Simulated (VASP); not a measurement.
The VASP input:

POSCAR:
```
NaFeO2
1.0
    1.5090029946      0.8712232851      5.3370547170
   -1.5090029946      0.8712232851      5.3370547170
    0.0000000000     -1.7424465703      5.3370547170
Fe Na O
1 1 2
Direct
    0.5000000000      0.5000000000      0.5000000000
    0.0000000000      0.0000000000      0.0000000000
    0.2348611600      0.2348611600      0.2348611600
    0.7651388400      0.7651388400      0.7651388400
```

INCAR.step1:
```
ALGO = Normal ; EDIFF = 1E-6
ENCUT = 520 ; GGA = PE
ISIF = 2 ; ISMEAR = 0
ISPIN = 2 ; LASPH = True
LCHARG = True ; LMAXMIX = 4
LREAL = False ; LWAVE = False
MAGMOM = 3 0 0 0 ; NBANDS = 26
NELM = 120 ; PREC = Accurate
SIGMA = 0.02
```

KPOINTS.step1:
```
k-points
0
Gamma
  10 10 10
```

INCAR.step2:
```
ALGO = Normal ; EDIFF = 1E-6
ENCUT = 520 ; GGA = PE
ICHARG = 11 ; ISIF = 2
ISMEAR = -5 ; ISPIN = 2
LASPH = True ; LCHARG = False
LMAXMIX = 4 ; LORBIT = 10
LREAL = False ; LWAVE = False
MAGMOM = 3 0 0 0 ; NBANDS = 26
NEDOS = 1001 ; NELM = 120
PREC = Accurate ; SIGMA = 0.02
```

KPOINTS.step2:
```
k-points
0
Gamma
  15 15 15
```

System: NaFeO₂, space group R-3m (No. 166), 4 atoms in the primitive cell.

Level of theory: PBE, VASP PAW PBE potentials, release 64 (Fe, Na_pv, O), collinear spin, ferromagnetic start, no spin-orbit coupling, 10×10×10 k mesh in the self-consistent step, 520 eV cutoff, Gaussian smearing of 0.02 eV; code VASP.

What will the density of states look like?

It is a metal. The density of states is about 1.9 per eV and cell at the Fermi level (mean within 0.1 eV) and changes fast nearby: within 0.3 eV it runs from 1.5 to 3.3 per eV and cell. By projected weight, the states within 0.3 eV of the Fermi level are Fe (68 %) and O (32 %). The two spin channels differ: the cell has a net moment of 4.9 μB, with spin up in the majority.

The density of states was taken on a 15×15×15 mesh with the tetrahedron method. The run ends ferromagnetic, with 4.89 μB a cell. A cell with one magnetic atom can't hold antiferromagnetic order, which such compounds often take. Semilocal functionals often make such compounds metallic where correlation or magnetic order opens a gap, which also shifts bond lengths. The cell is a database's computed one.

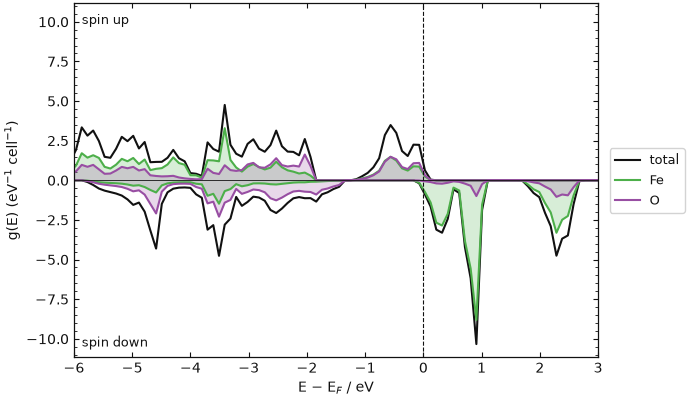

Density of states. Energies are counted from the Fermi level. The partial curves are projected inside the PAW spheres; the rest of the total lies in parts that aren't drawn and between the spheres. Spin-down states are drawn negative.

The VASP run behind this (4 atoms in its input) took 22 min on one MPI rank of Intel Xeon 6975P-C (Granite Rapids). Launch command: `mpirun -np 1 vasp_std > vasp.out`. The host was shared with other jobs, which can slow a run.
